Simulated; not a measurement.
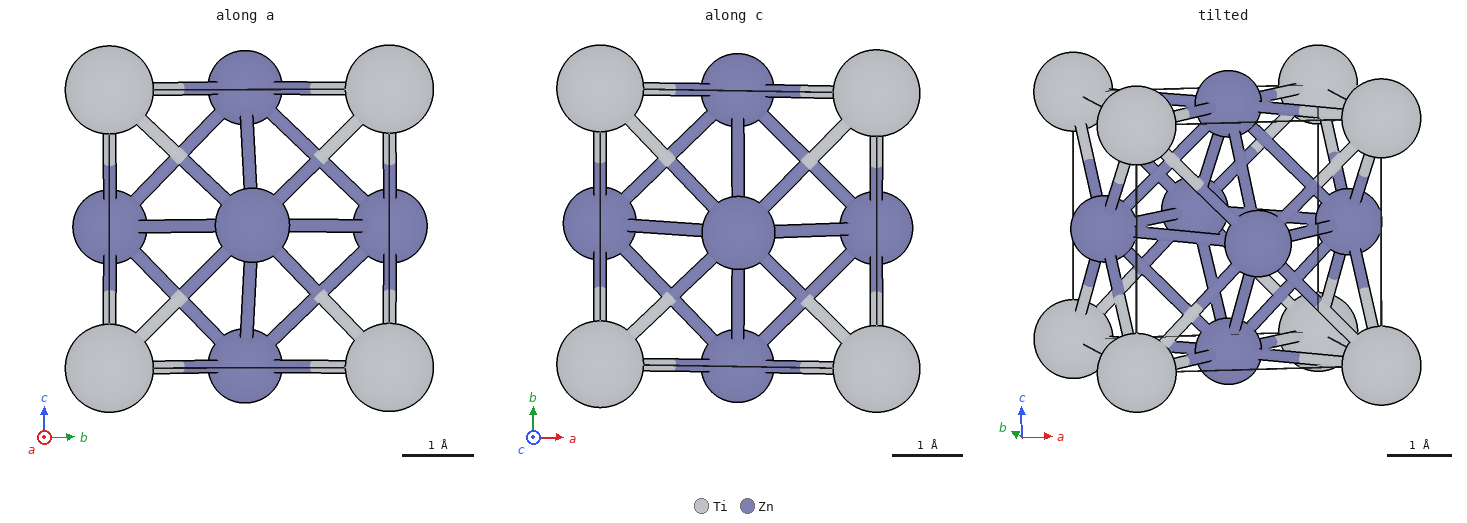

Shown here is a ball-and-stick view of the crystal, taken along the a axis, along the c axis and slightly off an axis. One unit cell is framed, with atoms on its boundary repeated.

Cell dimensions are a = 3.988 Å, b = 3.980 Å, c = 3.954 Å, α = 89.83°, β = 90.25°, γ = 90.98°.

Sticks mark Ti–Zn up to 3.08 Å, Zn–Zn up to 2.98 Å (cut-off distances).

> What is the formula unit?

TiZn$_{3}$. The cell holds 1 Ti, 3 Zn, counting shared atoms by their share.

> What extended units do the bonds make?

The bonds build a three-dimensional framework.

> Identify the parent structure behind the distortion.

It is a distorted form of a primitive cubic structure, space group Pm-3m (No. 221) within 0.25 Å: Cu₃Au (L1₂) type.

The initial geometry was a structure as deposited in the Crystallography Open Database. The cell was then strained or its atoms displaced on purpose. The program was used for an electronic-structure calculation on it.

At this level of theory the cell isn't at rest (stretched, at -8 GPa), so its distances can differ from those at equilibrium, the more so the softer the solid.

Time and hardware: the PBEsol single point behind this (4 atoms in its input) needed 30 s of wall time on 2 threads (processor not recorded). The program was a development build.
